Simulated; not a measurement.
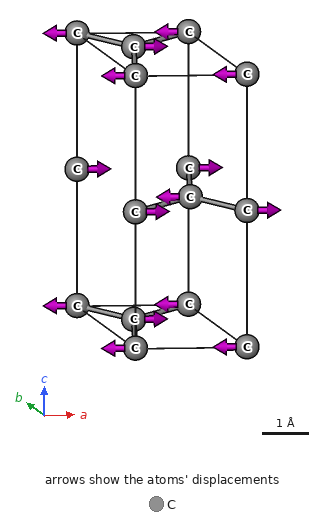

One vibrational mode of solid C at the zone centre. The purple arrows are the displacements of the atoms (eigenvector over the root of the mass), of arbitrary overall length and sign. A ball-and-stick model of the cell of the calculation, seen from a free direction.

Level of theory: DFT PBE+D3(BJ), scalar-relativistic, plane waves, PAW.

Input
```yaml
crystal:
  lattice:
    - [2.4649796689, 0.0, 0.0]
    - [-1.2324898345, 2.1347350131, 0.0]
    - [0.0, 0.0, 6.7384331569]
  atoms:
    - { symbol: C, position: [0.0, 0.0, 0.0025] }
    - { symbol: C, position: [0.0, 0.0, 0.5025] }
    - { symbol: C, position: [0.3333333333, 0.6666666667, 0.0025] }
    - { symbol: C, position: [0.6666666667, 0.3333333333, 0.5025] }
basis:
  ecutwfc: 420
kpoints:
  mp_grid: { grid: [18, 18, 6] }
hamiltonian:
  xc: pbe
  dispersion: d3bj
scf:
  occupations: { method: fermi_dirac, width: 0.15 }
output:
  eigenvalues: true
phonons:
  method: dfpt
  eigenvectors: true
```

Command:
```bash
dft run input.yaml --threads 1 --pin off --max-ram 3072MiB --backend cpu --events-out ev --progress --plain --runs-dir out
```

The frequencies depend somewhat on the k-mesh and the smearing.

Give the symmetry, activity and frequency of this mode.

This is the E₂g mode (doubly degenerate; one member of the set is drawn) at 1559 cm⁻¹, optical level 5 of 6, counted from below, Raman-active by symmetry. All motion is along a; atoms of one kind move against one another, with no net shift of any sublattice; it stretches short C–C bonds (1.42 Å).

Cost: a run of the PBE+D3(BJ) phonon calculation behind this took 26 s (wall time) on one thread of AMD EPYC 9R45 (Zen 5), with a peak memory of 1 GiB. The host was shared with other jobs. The program was a development build.
